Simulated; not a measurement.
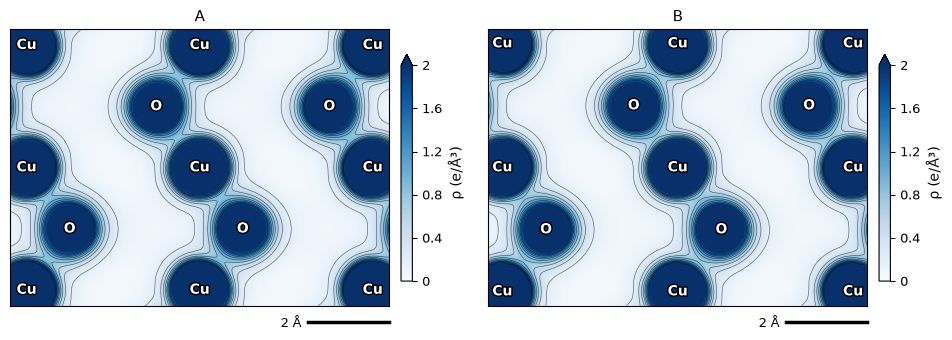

Cu₂O. The valence electron density of two cells that differ in size, on the (011) plane of each (indices in the axes of the calculation cell), at one length scale and on one colour scale; one has 12.8 and the other 13.3 Å³ an atom.

Space group Pn-3m; started from the Cu2O prototype; computed without spin polarisation.

Level of theory: DFT r2SCAN, scalar-relativistic, plane waves, PAW.

The density is the valence pseudo-density of a PAW calculation; it isn't the true density close to the nuclei.

**Which is the denser cell? Describe the effect of the change.**

Panel A is the smaller cell, by 4 % in volume. From the larger cell to the smaller, Cu–O goes from 1.86 to 1.84 Å, and the density at its midpoint from 0.78 to 0.83 e/Å³; the pressure goes from −4.5 to 0.0 GPa; the Kohn–Sham gap goes from 0.71 eV to 0.79 eV.

Of two timed runs behind this (r2SCAN single point; inputs of 6 atoms), the shorter needed 2.8 s of wall time and the longer 17 s, on 4 threads of Intel Xeon 6975P-C (Granite Rapids). The hosts were shared, and the program was a development build.
